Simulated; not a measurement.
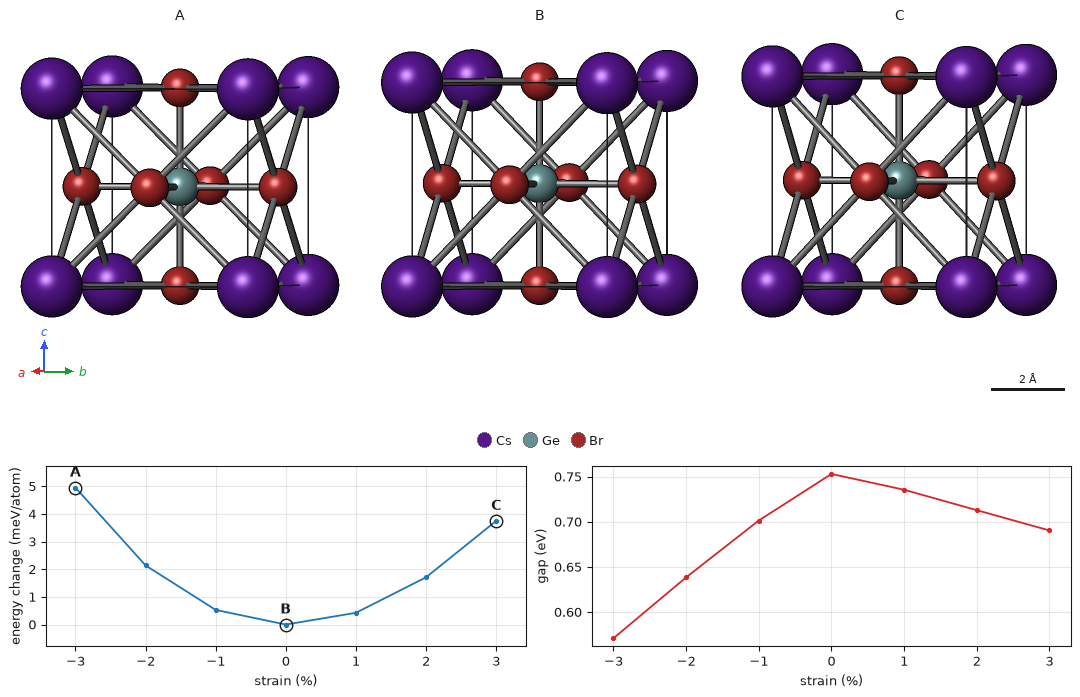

Members of a series of calculations on crystalline CsGeBr$_{3}$ (set up in Pm-3m), marked on the first curve. A ball-and-stick model of the cell of the calculation, seen from a free direction.

Theory: DFT PBE, scalar-relativistic, plane waves, PAW. (plane-wave cutoff 420 eV; k-point mesh 6 × 6 × 6; occupations gaussian; smearing width 0.02 eV; no spin polarisation)

### Which kind of strain is it, and how does the structure respond?

Uniaxial strain along c; a, b and atoms relaxed. A (strain −3.0 %): energy change 5.0 meV/atom, volume 34.63 Å³ per atom, gap 0.57 eV. B (strain 0.0 %): energy change 0.0 meV/atom, volume 35.27 Å³ per atom, gap 0.75 eV. C (strain 3.0 %): energy change 3.7 meV/atom, volume 35.98 Å³ per atom, gap 0.69 eV. The rest compares A with C. The drawn cell changes as follows: a = b 5.642 → 5.581 Å (−1.1 %), c 5.439 → 5.776 Å (+6.2 %); the volume changes by +3.9 %. Near-neighbour distances before and after: Br–Ge 2.720 → 2.888 Å, Br–Cs 3.919 → 4.016 Å, Br–Cs 3.990 → 3.946 Å.

Wall times with 5 atoms in the input, where recorded: PBE single point, 6.7 s; PBE cell relaxation (6 runs), 22 to 45 s each. They ran on one thread of Arm Neoverse V2. Each time covers all that its run computed. The hosts were shared with other jobs. The program was a development build.
